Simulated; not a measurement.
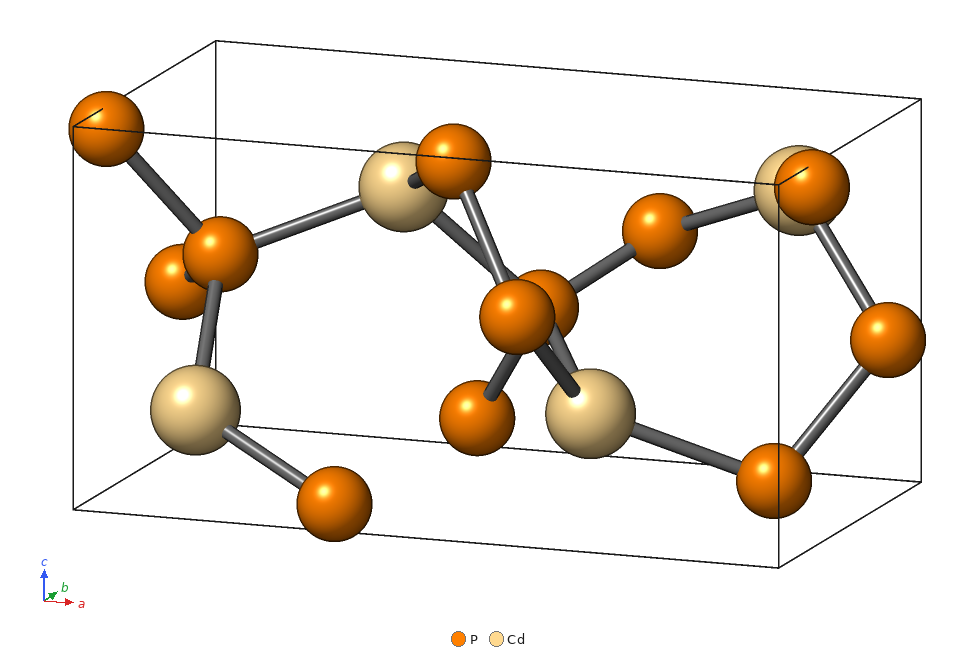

The crystal in a ball-and-stick representation, seen slightly off an axis. The edges of the conventional unit cell are marked. Cell: a = 9.83 Å, b = 5.37 Å, c = 5.14 Å, α = 90.00°, β = 90.00°, γ = 90.00°.

The geometry is that of a structure as deposited in the Crystallography Open Database, scaled to 98.0 % of the listed volume, without relaxation. A calculation with the program used it as input.

Question: What structure is drawn here?

Answer: Formula: CdP2. The atoms follow space group Pna2_1 (No. 33); the Bravais lattice is primitive orthorhombic. In the cell are 4 Cd, 8 P, which makes 4 formula units. P is coordinated by two P and two Cd in a distorted tetrahedral arrangement (about 2.0 to 2.4 Å to P, 2.5 to 2.6 Å to Cd). Cd bonds to four P in a distorted tetrahedral arrangement at about 2.5 to 2.6 Å. The bonds build a three-dimensional framework.

Computed with DFT, PAW plane waves, r2SCAN. Settings: plane waves to 500 eV, a 3×5×5 k-point mesh, Fermi-Dirac smearing of 0.03 eV, no spin polarisation.

Question: What does the calculation say: metal or gapped?

Answer: A semiconductor at this level, with a gap of 1.44 eV on the k-mesh.

Question: How are the electrons shared out in a Bader analysis?

Answer: Cd +0.62 e; P -0.31 e.

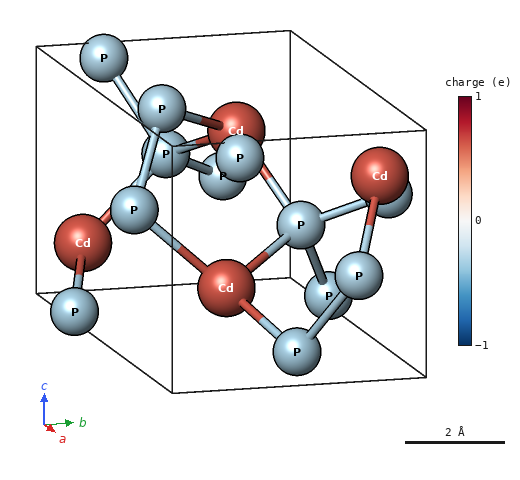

The atoms coloured by those charges. The run's cell of 12 atoms is drawn.

Question: Does the calculation find this structure at rest?

Answer: No. The largest force is 2.32 eV/Å, on P. The pressure is 4.2 GPa, so the cell would expand. The stress isn't hydrostatic: its largest component is 6.2 GPa in size.

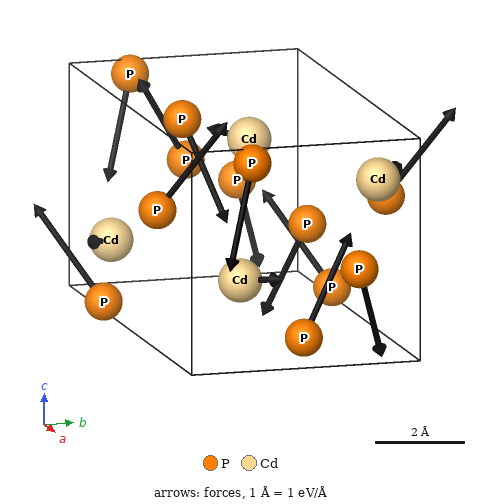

The forces as arrows. The run's cell of 12 atoms is drawn.

The run behind this (12 atoms in its input) took 3 min of wall time on one thread (processor not recorded). The program was a development build.
